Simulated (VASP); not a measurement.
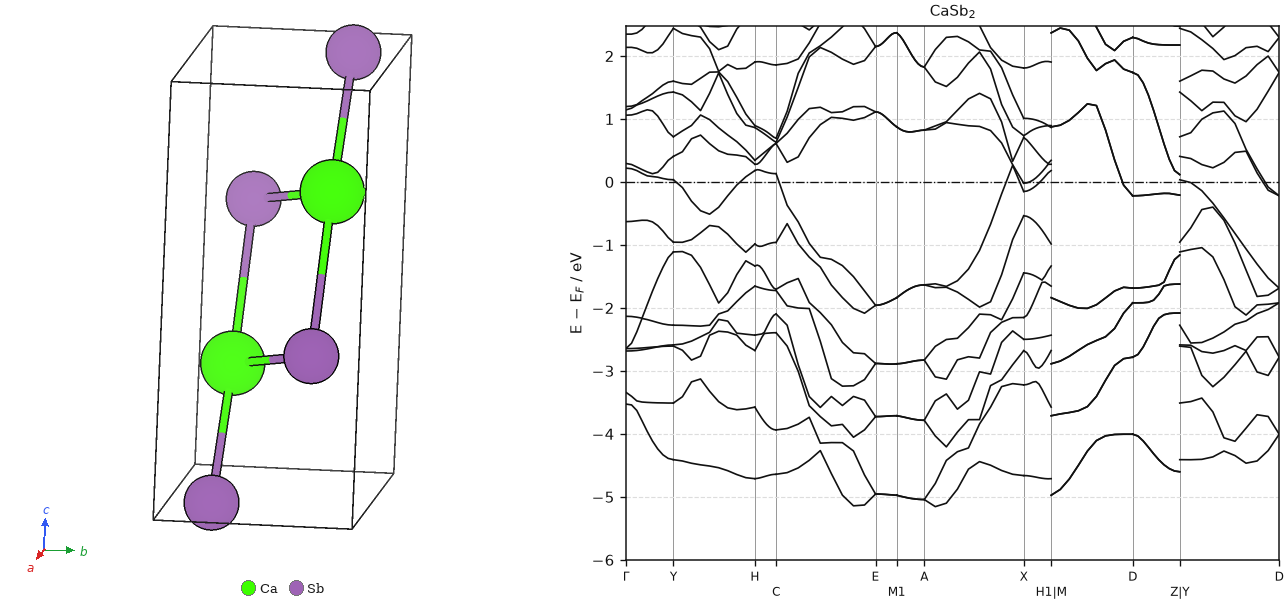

Band structure, beside the structure. Energies are counted from the Fermi level.

The VASP input:

INCAR:
```
PREC     = Accurate       # precision mode
ENCUT    = 520            # plane-wave cutoff, eV
EDIFF    = 1E-6           # SCF threshold, eV
ISMEAR   = 0              # smearing method
SIGMA    = 0.02           # smearing width, eV
LREAL    = F              # projectors in reciprocal space
LASPH    = T              # aspherical terms in the spheres
NELM     = 100            # most SCF steps
ALGO     = Fast           # electronic algorithm
ISIF     = 2              # what is computed and relaxed
LWAVE    = F              # write WAVECAR
LCHARG   = F              # write CHGCAR
GGA      = PS             # functional
NBANDS   = 29             # bands
```

KPOINTS:
```
regular mesh
0
Gamma
  6 8 4
```

POSCAR:
```
CaSb2
1.0
    4.7404000000      0.0000000000      0.0000000000
    0.0000000000      4.1796000000      0.0000000000
   -2.0451156800      0.0000000000      8.8376564400
Ca Sb
2 4
Direct
    0.4092876500      0.2500000000      0.2877824600
    0.5907123500      0.7500000000      0.7122175400
    0.8003916700      0.2500000000      0.0194731400
    0.1996083300      0.7500000000      0.9805268600
    0.0499896000      0.2500000000      0.6169717100
    0.9500104000      0.7500000000      0.3830282900
```

KPOINTS_OPT:
```
path GYHCEM1AXH1,MDZ,YD
10
line-mode
reciprocal
 0.0000000000  0.0000000000  0.0000000000  G
 0.0000000000  0.0000000000  0.5000000000  Y

 0.0000000000  0.0000000000  0.5000000000  Y
-0.4647127155  0.0000000000  0.7004875667  H

-0.4647127155  0.0000000000  0.7004875667  H
-0.5000000000  0.0000000000  0.5000000000  C

-0.5000000000  0.0000000000  0.5000000000  C
-0.5000000000  0.5000000000  0.5000000000  E

-0.5000000000  0.5000000000  0.5000000000  E
-0.5352872845  0.5000000000  0.2995124333  M1

-0.5352872845  0.5000000000  0.2995124333  M1
-0.5000000000  0.5000000000  0.0000000000  A

-0.5000000000  0.5000000000  0.0000000000  A
-0.5000000000  0.0000000000  0.0000000000  X

-0.5000000000  0.0000000000  0.0000000000  X
-0.5352872845  0.0000000000  0.2995124333  H1

-0.4647127155  0.5000000000  0.7004875667  M
 0.0000000000  0.5000000000  0.5000000000  D

 0.0000000000  0.5000000000  0.5000000000  D
 0.0000000000  0.5000000000  0.0000000000  Z

 0.0000000000  0.0000000000  0.5000000000  Y
 0.0000000000  0.5000000000  0.5000000000  D
```

System: CaSb₂, space group P2_1/m (No. 11), 6 atoms in the cell.

Computed with VASP: PBEsol, VASP PAW PBE potentials, release 64 (Ca_sv, Sb), no spin polarisation, no spin-orbit coupling, 6×8×4 k mesh, 520 eV cutoff, Gaussian smearing of 0.02 eV.

> Does this material conduct, going by its bands?

A metal: bands cross the Fermi level along this path.

The PAW data sets were made with another functional. Spin-orbit coupling is left out, which matters for Sb. The cell was derived from a database entry in an earlier step, so it needn't be the measured one. Bands are joined in order of energy, so crossings between the computed points show as kinks or gaps. In reduced coordinates of the cell that was run, Y is (0, 0, 0.5), H is (−0.465, 0, 0.7), C is (−0.5, 0, 0.5), E is (−0.5, 0.5, 0.5), M1 is (−0.535, 0.5, 0.3), A is (−0.5, 0.5, 0), X is (−0.5, 0, 0), H1 is (−0.535, 0, 0.3), M is (−0.465, 0.5, 0.7), D is (0, 0.5, 0.5) and Z is (0, 0.5, 0).

Time and hardware: the PBEsol band structure behind this (6 atoms in its input) took 15 min (wall time) on one MPI rank of Intel Xeon Platinum 8375C (Ice Lake). The command was `mpirun -np 1 vasp_std > vasp.out`. The host was shared with other jobs.
